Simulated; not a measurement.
System: TiNi, space group P4/nmm (No. 129).

Structure:
```
Ni Ti
1.0
     3.82195    0.00000    0.00000
     0.00000    3.82195    0.00000
     0.00000    0.00000    3.63625
Ni Ti
2 2
Cartesian
  0.0000 0.0000 0.0000
  1.9110 1.9110 0.0000
  1.9110 0.0000 1.8879
  0.0000 1.9110 1.7483
```

Calculation: plane-wave DFT, collinear spins; energies at scaled volumes of the given cell, shape and fractions fixed, counted from the fit's minimum, third-order Birch-Murnaghan fit. Level: r2SCAN, collinear spin.

| setting | value |
| --- | --- |
| k mesh | 7×7×7 |
| occupations | Fermi–Dirac |
| smearing width | 0.05 eV |
| potentials | built-in PAW |
| wave cutoff | 500 eV |
| density cutoff | 2000 eV |

Predict the energy and pressure against volume. The volume takes the values 12.48, 12.75, 13.01, 13.28, 13.54, 13.81, 14.08 Å³/atom.

A third-order Birch–Murnaghan fit gives V0 = 13.16 Å³/atom, B0 = 162 GPa and B′ = 4.4. The energy is 19.28 meV/atom at volume 12.48 Å³/atom and 28.81 meV/atom at 14.08 Å³/atom; the lowest computed point is at volume 13.28 Å³/atom (0.57 meV/atom), in a single well. The pressure falls from 9.62 GPa at volume 12.48 Å³/atom to −9.47 GPa at 14.08 Å³/atom, and changes sign near 13.16 Å³/atom.

| volume (Å³/atom) | energy (meV/atom) | pressure (GPa) |
| --- | --- | --- |
| 12.48 | 19.28 | 9.62 |
| 12.75 | 6.82 | 5.50 |
| 13.01 | 0.81 | 1.82 |
| 13.28 | 0.57 | −1.47 |
| 13.54 | 5.49 | −4.42 |
| 13.81 | 15.06 | −7.07 |
| 14.08 | 28.81 | −9.47 |

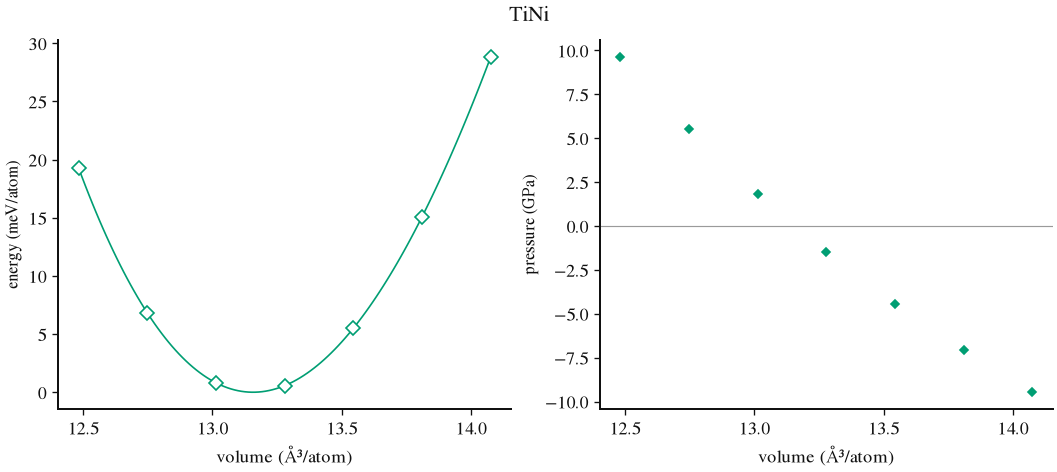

Caveats: state may lie high; the atomic fractions, and in a volume scan the shape, are frozen while scaling, which makes layered, chain and framework solids too stiff.

Timing: the r2SCAN equation of state behind this (4 atoms in its input) needed 3.8 min of wall time on 2 threads of Intel Xeon Platinum 8259CL (Skylake/Cascade Lake). The host was shared, so the time is rough. The program was a development build.
